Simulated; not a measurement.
**Single-point calculation, with input and output: NiSi31 (charge +1) (part 1 of 2)**

System: NiSi31 (defect cell, 32 atoms in the cell, total charge +1).
Method: DFT, PBEsol, plane waves, PAW, spin-polarised.

The structure derives from a Materials Project entry.

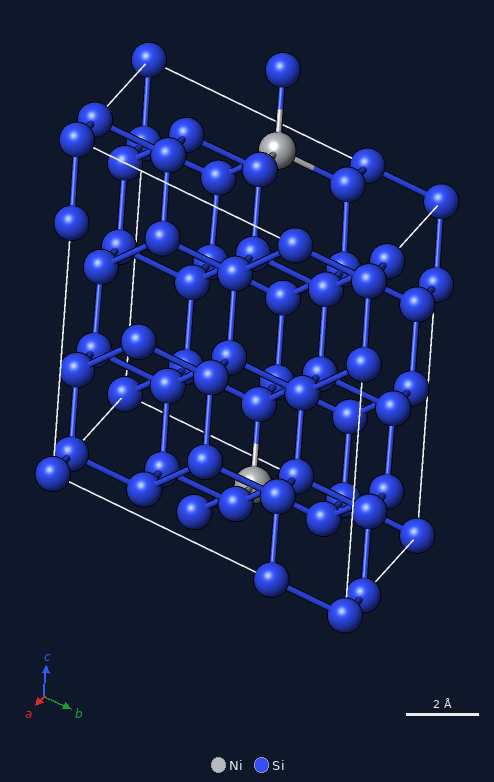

The structure as given in the input (ball-and-stick view of the cell of the calculation, seen slightly off an axis; bonded neighbours outside the cell are drawn too). Near neighbours in the crystal (not all of them lie inside the picture): Ni has 4 Si at 2.27 Å; Si has 4 Si at 2.34 to 2.37 Å; Si has 1 Ni at 2.27 Å and 3 Si at 2.37 Å.

Results in brief:

```csv
quantity,value
outcome,converged
electrons treated,141
free energy,−25076.2522 eV
Fermi energy,5.998 eV
gap on the k-point mesh,none (metallic)
net moment of the cell,0.00 μB
integrated absolute moment,0.00 μB
largest force (length of the vector),0.133 eV/Å
hardware,"4 threads of Arm Neoverse V2, 24 GiB of memory available, shared host"
wall time,34 s (CPU time 1.9 min)
peak memory,1.7 GiB
```

Remarks:

Settings noted for this run: kpoints.mp_grid.shift set to [0.5, 0.5, 0.5] (from [0.0, 0.0, 0.0]); scf.occupations.method set to fermi_dirac (from gaussian); scf.occupations.width set to 0.2 (from 0.02); basis.xc_grid set to 1 (from 2). These settings are looser than, or depart from, a standard set-up, so the numbers are not reference values for this system. The program warns: starting moments were lost or changed.

Input file:
```yaml
crystal:
  lattice:
    - [-5.433834161, 5.433834161, 5.433834161]
    - [5.433834161, -5.433834161, 5.433834161]
    - [5.433834161, 5.433834161, -5.433834161]
  atoms:
    - { symbol: Ni, position: [0.25, 0.5, 0.0], spin: 3.0 }
    - { symbol: Si, position: [0.25, 0.7476294239, 0.7503429922] }
    - { symbol: Si, position: [0.25, 0.0, 0.5] }
    - { symbol: Si, position: [0.4976294239, 0.2503429922, 0.0] }
    - { symbol: Si, position: [0.25, 0.2503429922, 0.2476294239] }
    - { symbol: Si, position: [0.4976294239, 0.5, 0.7503429922] }
    - { symbol: Si, position: [0.4996570078, 0.7496570078, 0.4972864317] }
    - { symbol: Si, position: [0.75, 0.0, 0.0] }
    - { symbol: Si, position: [0.4996570078, -0.0027135683, 0.2496570078] }
    - { symbol: Si, position: [0.7527135683, 0.2523705761, 0.7523705761] }
    - { symbol: Si, position: [0.75, 0.5, 0.5] }
    - { symbol: Si, position: [0.0003429922, 0.7476294239, 0.0] }
    - { symbol: Si, position: [0.7472864317, 0.7496570078, 0.2496570078] }
    - { symbol: Si, position: [0.0023705761, 0.0027135683, 0.7523705761] }
    - { symbol: Si, position: [0.0023705761, 0.2523705761, 0.5027135683] }
    - { symbol: Si, position: [0.0003429922, 0.5, 0.2476294239] }
    - { symbol: Si, position: [0.0091683413, 0.2591683413, 0.7591683413] }
    - { symbol: Si, position: [0.0008732596, 0.5, 0.4998970386] }
    - { symbol: Si, position: [-0.0009762209, 0.7491267404, 0.2491267404] }
    - { symbol: Si, position: [0.25, -0.0001029614, 0.7508732596] }
    - { symbol: Si, position: [0.0008732596, -0.0001029614, 0.0] }
    - { symbol: Si, position: [0.25, 0.2508732596, 0.4998970386] }
    - { symbol: Si, position: [0.25, 0.5, 0.2408316587] }
    - { symbol: Si, position: [0.4991267404, 0.7491267404, 0.749023779] }
    - { symbol: Si, position: [0.25, 0.7408316587, 0.0] }
    - { symbol: Si, position: [0.5009762209, 0.0001029614, 0.5001029614] }
    - { symbol: Si, position: [0.4991267404, 0.2490237791, 0.2491267404] }
    - { symbol: Si, position: [0.7498970386, 0.5, 0.7508732596] }
    - { symbol: Si, position: [0.4908316587, 0.5, 0.0] }
    - { symbol: Si, position: [0.7501029614, 0.7509762209, 0.5001029614] }
    - { symbol: Si, position: [0.7501029614, 0.0001029614, 0.2509762209] }
    - { symbol: Si, position: [0.7498970386, 0.2508732596, 0.0] }
  host:
    lattice:
      - [0.0, 2.7169170805, 2.7169170805]
      - [2.7169170805, 0.0, 2.7169170805]
      - [2.7169170805, 2.7169170805, 0.0]
    atoms:
      - { symbol: Si, position: [0.25, 0.25, 0.25] }
      - { symbol: Si, position: [0.0, 0.0, 0.0] }
total_charge: 1
basis:
  ecutwfc: 420
  xc_grid: 1
kpoints:
  mp_grid: { grid: [3, 3, 3], shift: [0.5, 0.5, 0.5] }
hamiltonian:
  xc: pbesol
scf:
  occupations: { method: fermi_dirac, width: 0.2 }
output:
  forces: true
  eigenvalues: true
magnetization:
  spin_polarized: true
```

Run as:
```bash
dft run input.yaml --threads 4 --pin off --max-ram 6144MiB --backend cpu --events-out ev --progress --plain --runs-dir out
```

What the program printed:
```
Warning: where an SCF of this run starts from atoms to list the orders of its open shells, Ni (site 0, from 0) starts with 2.00 μB on its 3d shell, in the place of the 3.00 μB that the deck gives it: its open shells can hold no more by Hund's first rule. To start from spheres of the given moment, type scf.initial_density.shell_occupations: []
band count auto-derived: 110 (N_el = 141.0; filled up to band 71; 104 by the electrons, moments and atoms)
Engine: dft, aarch64-unknown-linux-gnu
Pseudopotentials: kind: paw
Pseudopotential: Ni, paw, valence charge 18, recommended cutoff 420 eV (normal), Ni.paw
Pseudopotential: Si, paw, valence charge 4, recommended cutoff 420 eV (normal), Si.paw
Functional definition: PBEsol
  exchange = pbesol_x
  correlation = pbesol_c
Crystal: 32 atoms, lattice volume = 641.770 Å³
Basis set: ecut = 420 eV, 12527 PW (Γ)
Bands: 110, of which v1, the nominal top of the filled ones, is band 71 counted from 1 (70 counted from 0)
Symmetry: 24 space group operations
Space group: I-43m (ITA 217), of the structure as read, at distance tolerance 8.6e-5 Å
Magnetic group: BNS 217.78 (UNI 1580), of the structure as read, at distance tolerance 8.6e-5 Å
k-points: 4 of 27 (time reversal used)
Non-local potential: Ni, projectors of the file, l = 0: 3, l = 1: 2, l = 2: 3, l = 3: 1
Non-local potential: Si, projectors of the file, l = 0: 2, l = 1: 2, l = 2: 2
PAW form: soft (Blöchl's): semilocal exchange-correlation on the pseudo side does not see the compensation charge
PAW frozen core: Ni, regenerated for the run's functional, and the local potential with it (the file was generated under x = pbe(κ = 0.804, μ = 0.2195149727645171), c = pbe(β = 0.06672455060314922))
PAW frozen core: Si, regenerated for the run's functional, and the local potential with it (the file was generated under x = pbe(κ = 0.804, μ = 0.2195149727645171), c = pbe(β = 0.06672455060314922))
PAW one-centre angular grid: Ni, 590 points (default); XC on 64 Gauss nodes
PAW one-centre angular grid: Si, 110 points (default); XC on 64 Gauss nodes
Initial density: superposition of atomic densities (chi_scale 0.1, normalization cell)
Starting moments: Σ|m| = 3 μB on 1 of 32 sites
Initial wavefunctions: pseudopotential atomic-orbital guess
Functional: x = pbesol(κ = 0.804, μ = 0.12345679012345678), c = pbesol(β = 0.046)
SCF iter   1: F=—  HF=-25077.585441 eV  |F-HF|=—  |Δ(HF+E_count)|=         —  Δρ=5.43e-2 (↑2.56e-2 ↓5.43e-2)  dr2=2.11e1  dr2_m=6.10e0  M=0.312 μB ∫|m|=0.334 μB  β_m=0.30  ethr=3.10e-3  ⟨swp⟩=10.1  Hψ=4964  notcnv=0
Mixer restart at iter 1: flushing history
preconditioner: auto → Kerker (q_TF=auto, 2.119 Å⁻¹)  [metal: Δε(μ)=0.118 eV  Ē_g=8.007 eV  σ=0.200 eV  W_gap=0.15  n_scr=86 (ndim 8)  ℏωp=16.9 eV  f_vac=0.000  D(μ)=7.75/eV (n_scr^D=42)]
spin=Collinear: Kerker preconditioning applied to the charge; magnetization (m = ρ↑ − ρ↓) channel mixes plain (no charge-response kernel on spin).
SCF iter   2: F=—  HF=-25078.152930 eV  |F-HF|=—  |Δ(HF+E_count)|=   5.67e-1  Δρ=2.96e-2 (↑2.96e-2 ↓2.65e-2)  dr2=7.51e0  dr2_m=2.93e0  M=0.294 μB ∫|m|=0.338 μB  β_m=0.48  ethr=3.10e-3  ⟨swp⟩=3.0  Hψ=2059  notcnv=0
SCF iter   3: F=—  HF=-25077.266427 eV  |F-HF|=—  |Δ(HF+E_count)|=   8.87e-1  Δρ=3.46e-2 (↑1.21e-2 ↓3.46e-2)  dr2=1.31e1  dr2_m=8.80e-1  M=0.108 μB ∫|m|=0.130 μB  β_m=0.44  ethr=3.10e-3  ⟨swp⟩=2.0  Hψ=1889  notcnv=0
SCF iter   4: F=—  HF=-25076.218982 eV  |F-HF|=—  |Δ(HF+E_count)|=    1.05e0  Δρ=3.14e-3 (↑3.14e-3 ↓2.63e-3)  dr2=2.19e-1  dr2_m=1.61e-3  M=0.020 μB ∫|m|=0.043 μB  β_m=0.72  ethr=3.10e-3  ⟨swp⟩=3.0  Hψ=2132  notcnv=0
SCF iter   5: F=—  HF=-25076.236619 eV  |F-HF|=—  |Δ(HF+E_count)|=   1.76e-2  Δρ=1.39e-3 (↑1.39e-3 ↓8.97e-4)  dr2=1.94e-2  dr2_m=4.09e-3  M=-0.002 μB ∫|m|=0.015 μB  β_m=0.79  ethr=1.55e-4  ⟨swp⟩=2.0  Hψ=1580  notcnv=0
SCF iter   6: F=—  HF=-25076.251208 eV  |F-HF|=—  |Δ(HF+E_count)|=   1.46e-2  Δρ=1.44e-3 (↑9.65e-4 ↓1.44e-3)  dr2=3.80e-2  dr2_m=3.56e-4  M=-0.000 μB ∫|m|=0.010 μB  β_m=0.79  ethr=1.37e-5  ⟨swp⟩=2.0  Hψ=1430  notcnv=0
SCF iter   7: F=—  HF=-25076.251712 eV  |F-HF|=—  |Δ(HF+E_count)|=   5.03e-4  Δρ=5.22e-4 (↑5.22e-4 ↓2.81e-4)  dr2=2.79e-3  dr2_m=8.91e-5  M=-0.001 μB ∫|m|=0.005 μB  β_m=0.89  ethr=1.37e-5  ⟨swp⟩=2.0  Hψ=1452  notcnv=0
SCF iter   8: F=—  HF=-25076.252370 eV  |F-HF|=—  |Δ(HF+E_count)|=   6.58e-4  Δρ=4.60e-4 (↑4.60e-4 ↓3.27e-4)  dr2=3.10e-3  dr2_m=2.64e-5  M=-0.000 μB ∫|m|=0.003 μB  β_m=0.95  ethr=1.98e-6  ⟨swp⟩=1.0  Hψ=948  notcnv=0
SCF iter   9: F=—  HF=-25076.252209 eV  |F-HF|=—  |Δ(HF+E_count)|=   1.61e-4  Δρ=6.31e-5 (↑6.31e-5 ↓3.62e-5)  dr2=5.49e-5  dr2_m=1.12e-6  M=0.000 μB ∫|m|=0.001 μB  β_m=0.96  ethr=1.98e-6  ⟨swp⟩=2.0  Hψ=1050  notcnv=0
SCF iter  10: F=—  HF=-25076.252205 eV  |F-HF|=—  |Δ(HF+E_count)|=   4.00e-6  Δρ=8.10e-6 (↑8.10e-6 ↓2.67e-6)  dr2=9.93e-7  dr2_m=6.68e-8  M=0.000 μB ∫|m|=0.000 μB  β_m=0.98  ethr=3.89e-8  ⟨swp⟩=2.0  Hψ=1149  notcnv=0
SCF iter  11: F=—  HF=-25076.252205 eV  |F-HF|=—  |Δ(HF+E_count)|=   1.88e-7  Δρ=9.54e-7 (↑9.21e-7 ↓9.54e-7)  dr2=2.69e-8  dr2_m=2.14e-9  M=0.000 μB ∫|m|=0.000 μB  β_m=0.99  ethr=7.04e-10  ⟨swp⟩=2.1  Hψ=1242  notcnv=0
SCF iter  12: F=—  HF=-25076.252205 eV  |F-HF|=—  |Δ(HF+E_count)|=   6.81e-9  Δρ=1.56e-6 (↑1.56e-6 ↓1.05e-6)  dr2=3.92e-8  dr2_m=3.92e-10  M=0.000 μB ∫|m|=0.000 μB  β_m=0.99  ethr=1.90e-11  ⟨swp⟩=2.0  Hψ=1315  notcnv=0
SCF iter  13: F=-25076.252205 eV  HF=-25076.252205 eV  |F-HF|=2.17e-8  |Δ(HF+E_count)|=  4.69e-10  Δρ=9.38e-7 (↑9.38e-7 ↓8.97e-7)  dr2=2.28e-8  dr2_m=3.36e-12  M=-0.000 μB ∫|m|=0.000 μB  ethr=1.90e-11  ⟨swp⟩=4.1  Hψ=2974  notcnv=0
SCF 1 converged in 13 iterations: F = -25076.252205 eV  dr2 = 2.28e-8
  greatest PAW one-centre occupation: 1.001 electrons in one spin orbital (limit 2), on the Ni atom at site 0 (counted from 0), in its partial waves of l = 1
```

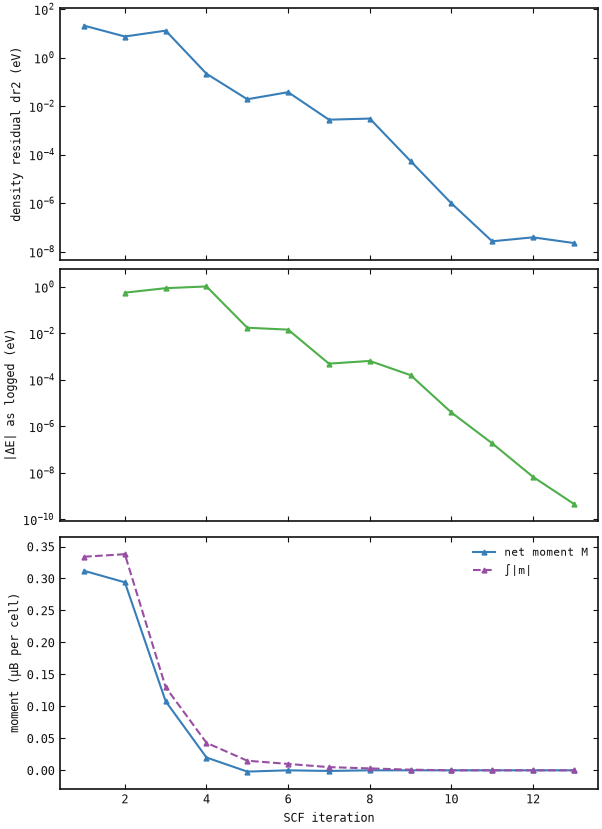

Convergence of the self-consistent field: density residual dr2, size of the energy change and magnetic moment against the SCF iteration. The residual falls almost steadily, with no more than small rises. The net moment goes from 0.3 to 0.0 μB per cell, and ∫|m| falls to zero.

```
WARN: the starting moments were not kept: the SCF closed with an absolute magnetisation of 3.5e-6 μB, where they sum to 3 μB in size (1 site). That is at most 0.1 of that sum. Measured as dr2_m measures the in/out step, that magnetisation stands 1.7e-12 eV from none, at or under the dr2_threshold of 1.0e-7 eV: it is no larger than a step whose dr2_m would equal this threshold. The system may hold no moment; this SCF shows only that its start led to no more than that. To try another start: raise the starting moments (crystal.atoms[].spin, magnetization.per_species, magnetization.initial_magnetization, or on a non-collinear deck that types none of these the spinor_matrix: blocks that start its atoms; where the total moment is fixed, keep their sum and leave initial_magnetization as it is; typed ones take the place of any that the run laid by itself, positive ones on a crystal's lanthanoids without a Hubbard term where scf.initial_density.shell_occupations: [] is typed) or, if the notice of its spin-set hold's release reads "site moments contracting" or "site moments show no strong build", lengthen the hold (scf.mixing.spin_hold: { on: { confirm: 4 } }). Each may lead to a state that holds a moment. A second SCF, from the converged charge density, with the starting moments and any scf.initial_density.shell_occupations laid on it anew, would have followed, and was not run: the deck does not ask for one (magnetization.retry_lost_moments is false, the default). To let it run, set magnetization.retry_lost_moments: true and run the deck again, where that key's refused combinations let it; where memory then withholds it, that run's warning says so.
SCF converged after 13 iterations
Magnetization: -0.0000 μB (70.5000 up, 70.5000 down)
Absolute magnetization: 0.0000 μB (∫|ρ↑−ρ↓|, with the PAW one-centre terms)
Spin contamination: 0.0000 ħ² per cell (⟨S²⟩ above its minimum at these occupations)
```
